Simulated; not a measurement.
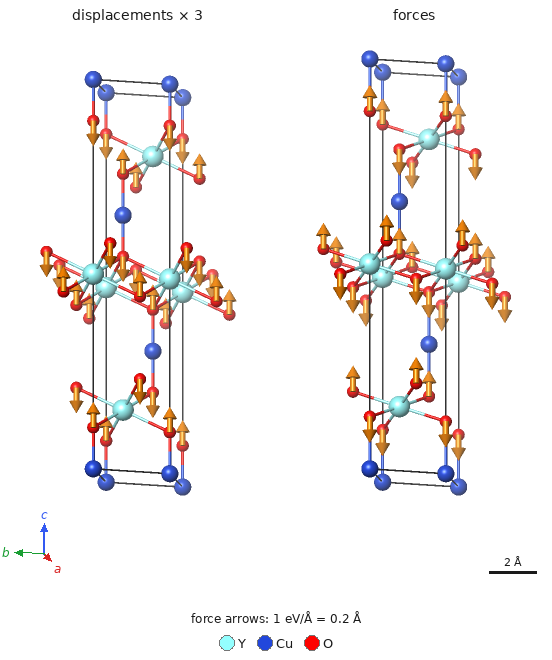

Left: crystalline YCuO2 (set up in R-3m) in its unrelaxed database cell, with orange arrows for the displacements applied to it (without the part that the change of the cell carries along). Right: the displaced structure with the computed forces. Besides, the cell is strained by +5.3 % along c and −0.7 % across it (volume +3.7 %). A ball-and-stick model of the conventional cell (3 times the calculation's cell), seen from a free direction. Lengths and directions refer to the drawn axes.

These are results of DFT PBE, scalar-relativistic, plane waves, PAW, not measurements. Set-up: plane-wave cutoff 420 eV; k-point mesh 6 × 6 × 6; occupations gaussian; smearing width 0.02 eV; no spin polarisation.

Describe the distortion and the response.

Answer. The O atoms are displaced by 0.37 Å relative to the cell. No relaxation follows. The energy rises by 669 meV per atom. The pressure goes from 2.5 to 12.5 GPa. The principal stresses (compression positive) are −9.1 GPa along c and 23.3 GPa across it. The largest forces, 5.7 eV/Å, act on 2 O atoms of the calculation's cell. The forces point straight back along the displacements (cosine −1.00). Near-neighbour distances before and after: Cu–O 1.811 → 2.279 Å, O–Y 2.282 → 2.143 Å. The space group stays R-3m (No. 166).

Time and hardware: of two timed runs behind this (PBE single point; inputs of 4 atoms), the shorter took 2 s of wall time and the longer 2.1 s, on one thread of Intel Xeon 6975P-C (Granite Rapids). Launch command: `dft run input.yaml --threads 1 --pin off --max-ram 2560MiB --backend cpu --events-out ev --progress --plain --runs-dir out`. The hosts were shared with other jobs. The program was a development build.
